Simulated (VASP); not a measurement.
System: Al, space group P6_3/mmc (No. 194).

Input file:
```
SYSTEM = Al
  ALGO = Normal
  EDIFF = 1E-7
  ENCUT = 520
  GGA = PS
  ISIF = 2
  ISMEAR = -1
  LASPH = .True.
  LCHARG = .False.
  LREAL = .False.
  LWAVE = .False.
  NBANDS = 10
  NELM = 60
  PREC = Accurate
  SIGMA = 0.05
```

Launched with:
```bash
cat potpaw_PBE.64/Al/POTCAR > POTCAR
mpirun -np 1 vasp_std > vasp.out
```

How it was computed, with VASP 6.6.1: plane-wave DFT, no spin polarisation; energies at scaled volumes of the given cell, shape and fractions fixed, counted from the fit's minimum, third-order Birch-Murnaghan fit. Level: PBEsol.

- k mesh: 11×11×6
- occupations: Fermi–Dirac
- smearing width: 0.05 eV
- potentials: VASP PAW PBE potentials, recommended
- wave cutoff: 520 eV

Predict the energy and pressure against volume. The volume takes the values 15.67, 16.00, 16.34, 16.67, 17.00, 17.34, 17.67 Å³/atom.

A third-order Birch–Murnaghan fit gives V0 = 16.40 Å³/atom, B0 = 80 GPa and B′ = 4.4. The energy is 8.74 meV/atom at volume 15.67 Å³/atom and 21.55 meV/atom at 17.67 Å³/atom; the lowest computed point is at volume 16.34 Å³/atom (0.06 meV/atom). The pressure falls from 4.00 GPa at volume 15.67 Å³/atom to −5.08 GPa at 17.67 Å³/atom, and changes sign near 16.40 Å³/atom.

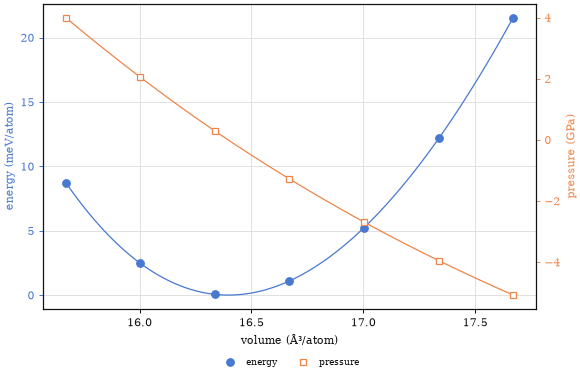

Keep in mind: the atomic fractions, and in a volume scan the shape, are frozen while scaling, which makes layered, chain and framework solids too stiff.

Wall-clock times with 2 atoms in the input: PBEsol single point, 19 s; PBEsol equation of state (6 runs), 13 s to 2.2 min each. They ran on one MPI rank of AMD EPYC 7R13 (Zen 3). The times give a sense of scale, and aren't a controlled comparison. The hosts were shared, so the times are rough.
